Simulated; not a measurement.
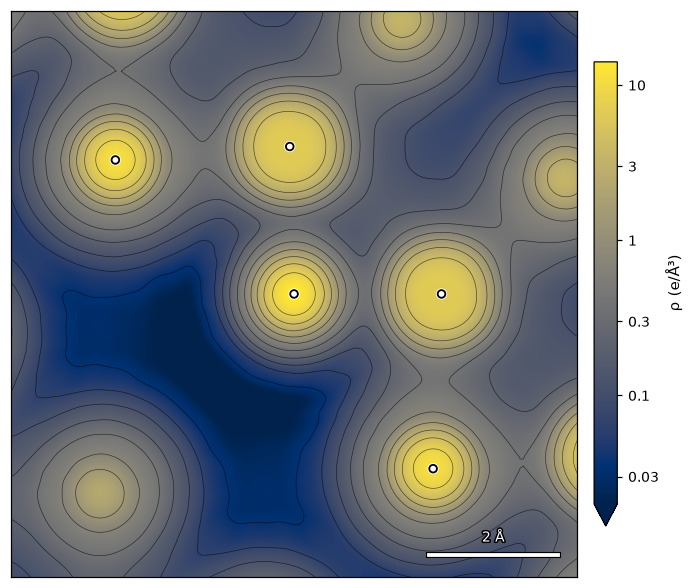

A point defect in Te2Mo, in a 54-site supercell (relaxed): valence pseudo-density, on a plane through the defect site (centre) and two of its neighbours; periodic copies of the defect may show near the edges. Circles mark nuclei.

Host space group P6_3/mmc; k mesh 3×3×1, Gaussian smearing of 0.05 eV; spin-polarised. The defect started at one place with small seeded moments; other sites and spin states weren't tried.

The calculation used an electronic-structure code, DFT PBE, scalar-relativistic, plane waves, PAW.

### Which defect is it: a molybdenum vacancy, F on a tellurium site or a tellurium vacancy?

F on a tellurium site: the site holds an atom whose density differs from that of its host twins. Counted by group (filled d shells left out), the cell holds 1 valence electron more than the perfect one, and a moment of 0.6 μB.

Run times: 3 timed runs behind this (inputs of 54 atoms) needed 10 s to 22 min of wall time each, on 8 threads of Intel Xeon 6975P-C (Granite Rapids). The machines were shared with other jobs. The program was a development build.
